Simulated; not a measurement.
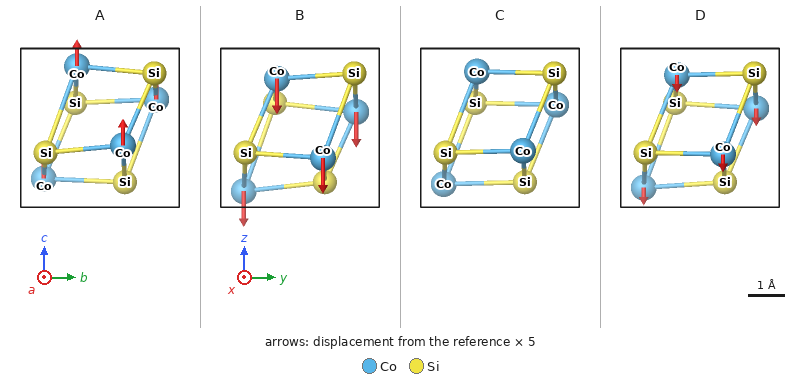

Crystalline CoSi (P2_13): the whole Co sublattice is shifted rigidly, along Cartesian [0 0 1], all else fixed. The picture is a ball-and-stick view of the cell of the calculation, seen along the a axis. Red arrows: displacements from the reference.

Level of theory: DFT PBE, scalar-relativistic, plane waves, PAW. Settings: plane-wave cutoff 420 eV; k-point mesh 10 × 10 × 10; occupations gaussian; smearing width 0.15 eV; no spin polarisation. Energies (free energies at the smearing named) are counted from the relaxed crystal.

> Order these geometries by energy, lowest first.

Lowest first: C (the displacement 0.00 Å, 0 meV/cell), D (the displacement −0.10 Å, 159 meV/cell), A (the displacement 0.15 Å, 362 meV/cell), B (the displacement −0.20 Å, 653 meV/cell). Over the whole scan: the lowest computed point lies at the displacement 0.00 Å (0 meV/cell). At the ends of the scan the energy is 653 meV/cell (−0.20 Å) and 653 meV/cell (0.20 Å). The curvature at zero is about 32 eV/Å² per cell. The well is symmetric. At the highest point the shortest interatomic distance is 2.15 Å, against 2.32 Å in the reference. The distortion takes the space group from P2_13 to P2_1.

Cost: 6 of the runs behind this (PBE single point; inputs of 8 atoms) took 16 to 49 s of wall time each (median 48 s), on 2 threads of Intel Xeon Platinum 8259CL (Skylake/Cascade Lake). Launch command: `dft run input.yaml --threads 2 --pin off --max-ram 5120MiB --backend cpu --events-out ev --progress --plain --runs-dir out`. The hosts were shared, and the program was a development build.
